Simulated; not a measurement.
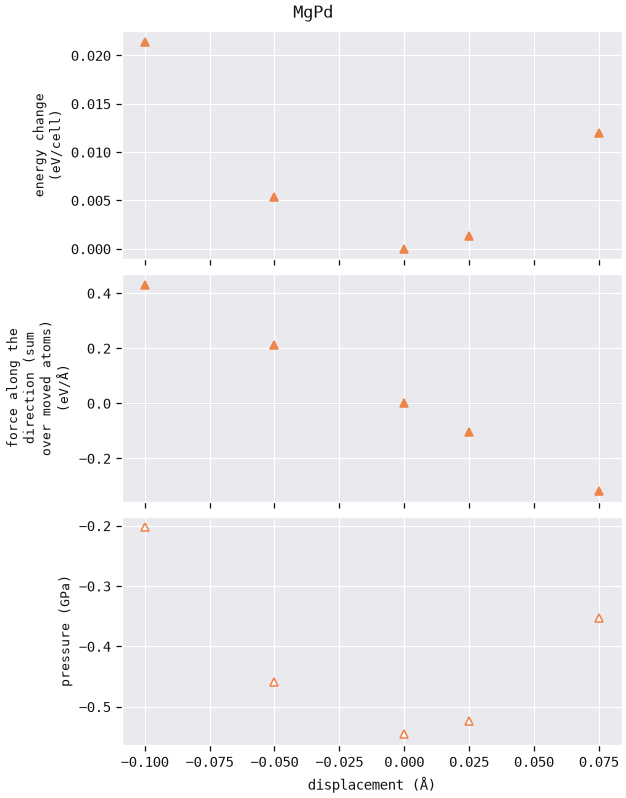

Plotted: energy change, force along the direction (sum over moved atoms) and pressure against displacement for MgPd, space group Pm-3m (No. 221).

The given structure:
```yaml
crystal:
  lattice:
    - [3.16000, 0.00000, 0.00000]
    - [0.00000, 3.16000, 0.00000]
    - [0.00000, 0.00000, 3.16000]
  atoms:
    - { symbol: Mg, position: [0.00000, 0.00000, 0.00000] }
    - { symbol: Pd, position: [0.50000, 0.50000, 0.50000] }
```

Computed with an electronic-structure code: all atoms of one element of a crystal moved along a line, all else fixed, by plane-wave density functional theory with PAW datasets, free energies less that of the undisturbed cell, pressure positive in compression; scalar-relativistic. Level: r2SCAN, no spin polarisation.

- wave cutoff: 500 eV
- k mesh: 16×16×16
- occupations: Gaussian
- smearing width: 0.15 eV
- k shift: (0, 0, 0) (mesh steps)
- start: as given
- moved element: Mg
- direction: (−0.5774, −0.5774, −0.5774) (Cartesian unit vector)

> Is the given structure stable along this path?

Yes: the energy rises on both sides of the starting structure, which is therefore a minimum along this path.

> How does the force along the direction (sum over moved atoms) vary with displacement?

It falls from 0.4309 eV/Å at displacement −0.100 Å to −0.3208 eV/Å at 0.075 Å, and changes sign near 0.000 Å.

> How does the pressure vary with displacement?

It goes from −0.203 GPa at displacement −0.100 Å to −0.353 GPa at 0.075 Å, not monotonically, with a low of −0.546 GPa at 0.000 Å.

Limits of the calculation: reference crystal is not relaxed.

Cost: 5 of the runs behind this (r2SCAN single point; inputs of 2 atoms) took 12 to 18 s of wall time each (median 18 s), on one thread of Arm Neoverse V2 (where recorded). Some hosts were shared, so the times are rough. The program was a development build.
